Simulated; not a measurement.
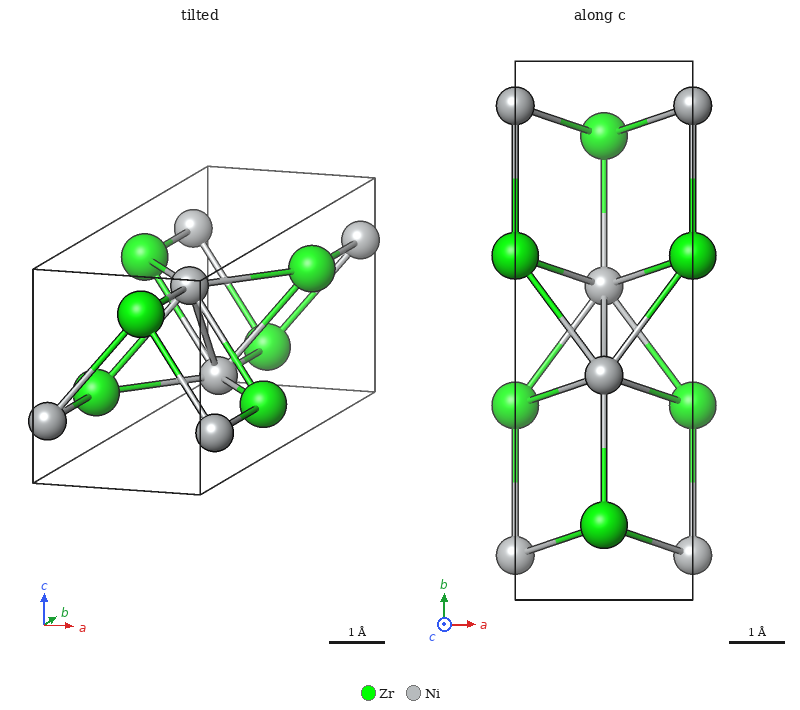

An orthographic ball-and-stick view of the structure, slightly off an axis and along the c axis. One conventional unit cell is framed, with atoms on its boundary repeated. Cell: a = 3.25 Å, b = 9.88 Å, c = 4.02 Å, α = 90.00°, β = 90.00°, γ = 90.00°.

The structure comes from a structure as deposited in the Crystallography Open Database. Earlier steps of the study may have refined or changed the cell and positions. The program was used for an electronic-structure calculation on it.

Describe the crystal.

The structure is one of ZrNi. It is base-centred orthorhombic, space group Cmcm (No. 63). In the cell are 4 Zr, 4 Ni, which makes 4 formula units. Every Zr atom has seven Ni at about 2.6 to 2.7 Å as neighbours. Each Ni atom is coordinated by seven Zr and two Ni (about 2.6 to 2.7 Å to Zr, 2.6 Å to Ni). Not all metal-metal contacts are counted. The bonds build a three-dimensional framework.

Setup: unnamed code, DFT PBEsol, scalar-relativistic, plane waves, PAW; wavefunction cutoff 420 eV, k-points about 0.16 Å⁻¹ apart, Gaussian smearing of 0.1 eV, no spin polarisation (a spin-restricted run, not always the ground state).

What does the calculation say: metal or gapped?

A metal: bands cross the Fermi level.

What charge does Bader's analysis assign to each element?

Zr +1.29 e; Ni -1.29 e.

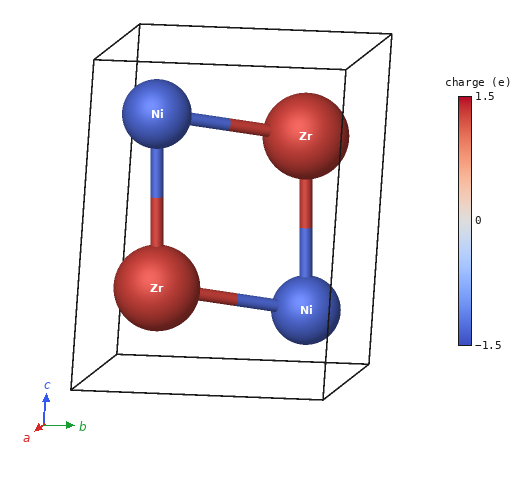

The atoms coloured by those charges. The run's cell of 4 atoms is drawn in a reduced setting, so axes and origin can differ from the first picture.

Is this an equilibrium geometry for the method given?

Yes. All forces vanish to within 0.01 eV/Å. The pressure is 0.0 GPa, close to zero.

Timing: a run of the PBEsol single point behind this (4 atoms in its input) took 6 min (wall time) on one thread of Intel Xeon at 2.5 GHz (Skylake/Cascade Lake), with a peak memory of 1.5 GiB. Command: `dft run input.yaml --threads 1 --pin off --max-ram 2560MiB --backend cpu --events-out ev --progress --plain --runs-dir out`. The host was shared, so the time is rough. The program was a development build.
